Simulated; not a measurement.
```yaml
crystal:
  lattice:
    - [5.73176, -5.73176, 5.73176]
    - [-5.73176, 5.73176, 5.73176]
    - [-5.73176, -5.73176, -5.73176]
  atoms:
    - { symbol: B, position: [0.25000, 0.75000, 0.00000] }
    - { symbol: Zn, position: [0.49438, 0.75000, 0.75113] }
    - { symbol: Zn, position: [0.75000, 0.75000, 0.50000] }
    - { symbol: Zn, position: [0.00113, 0.99438, 0.00000] }
    - { symbol: Zn, position: [0.25000, 0.99438, 0.75113] }
    - { symbol: Zn, position: [0.00113, 0.75000, 0.24438] }
    - { symbol: Zn, position: [0.75000, 0.25000, 0.00000] }
    - { symbol: Zn, position: [0.49887, 0.99887, 0.49325] }
    - { symbol: Zn, position: [0.74325, 0.99887, 0.24887] }
    - { symbol: Zn, position: [0.00562, 0.25675, 0.75562] }
    - { symbol: Zn, position: [0.49438, 0.50113, 0.00000] }
    - { symbol: Zn, position: [0.25000, 0.25000, 0.50000] }
    - { symbol: Zn, position: [0.75675, 0.50562, 0.75562] }
    - { symbol: Zn, position: [0.49887, 0.24325, 0.24887] }
    - { symbol: Zn, position: [0.00562, 0.50562, 0.50675] }
    - { symbol: Zn, position: [0.25000, 0.50113, 0.24438] }
    - { symbol: Se, position: [0.25000, 0.97027, 0.00000] }
    - { symbol: Se, position: [0.49927, 0.99927, 0.74644] }
    - { symbol: Se, position: [0.75284, 0.00356, 0.50284] }
    - { symbol: Se, position: [0.00073, 0.24716, 0.00000] }
    - { symbol: Se, position: [0.25000, 0.24716, 0.75073] }
    - { symbol: Se, position: [0.99644, 0.99927, 0.24927] }
    - { symbol: Se, position: [0.74716, 0.50073, 0.00000] }
    - { symbol: Se, position: [0.50356, 0.25284, 0.50284] }
    - { symbol: Se, position: [0.75284, 0.25284, 0.25356] }
    - { symbol: Se, position: [0.02973, 0.52973, 0.77973] }
    - { symbol: Se, position: [0.47027, 0.75000, 0.00000] }
    - { symbol: Se, position: [0.25000, 0.50073, 0.49716] }
    - { symbol: Se, position: [0.74716, 0.75000, 0.75073] }
    - { symbol: Se, position: [0.49927, 0.49644, 0.24927] }
    - { symbol: Se, position: [0.00073, 0.75000, 0.49716] }
    - { symbol: Se, position: [0.25000, 0.75000, 0.22027] }
```

Spin-polarised.

All numbers below come from DFT PBE, scalar-relativistic, plane waves, PAW.

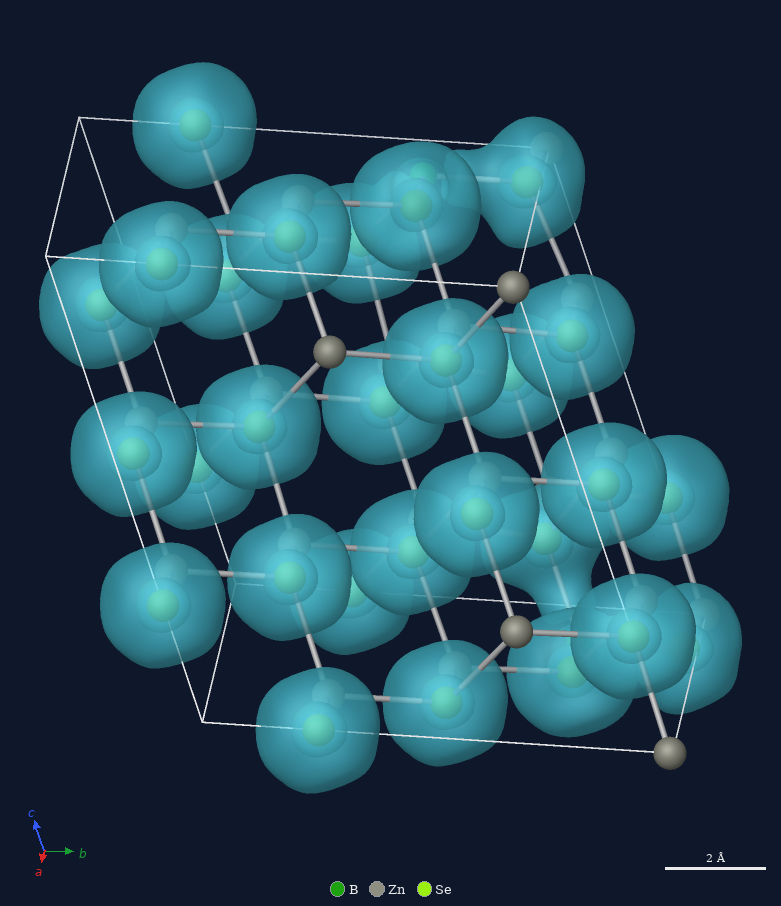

Zn$_{15}$BSe$_{16}$ (cell with a defect). Isosurface of the ELF at 0.65 (cyan), seen at an oblique angle. Core shells and regions of very low density are left out. Sticks mark near contacts.

In a PAW calculation such maps are meaningful between the atoms, not at the nuclei.

**Where are the electrons localised?**

The surface consists of four regions on Se in which the atom's valence shell and bonds are merged and twelve regions wrapped around Se (the valence shell of each), counted in one cell of 32 atoms. Any copies at cell faces, edges or corners count once.

Values along the shortest contacts:
B–Se (2.19 Å): the ELF peaks at about 0.90 between the atoms. Zn–Se (2.48 Å): the ELF is about 0.60 at the midpoint.

Run time: the PBE relaxation behind this (32 atoms in its input) took 2.3 min on 8 threads of Arm Neoverse V1, with a peak memory of 3.9 GiB. Launch command: `dft run input.yaml --threads 8 --pin off --max-ram 16384MiB --backend cpu --events-out ev --progress --plain --runs-dir out`. The host was shared, so the time is rough. The program was a development build.
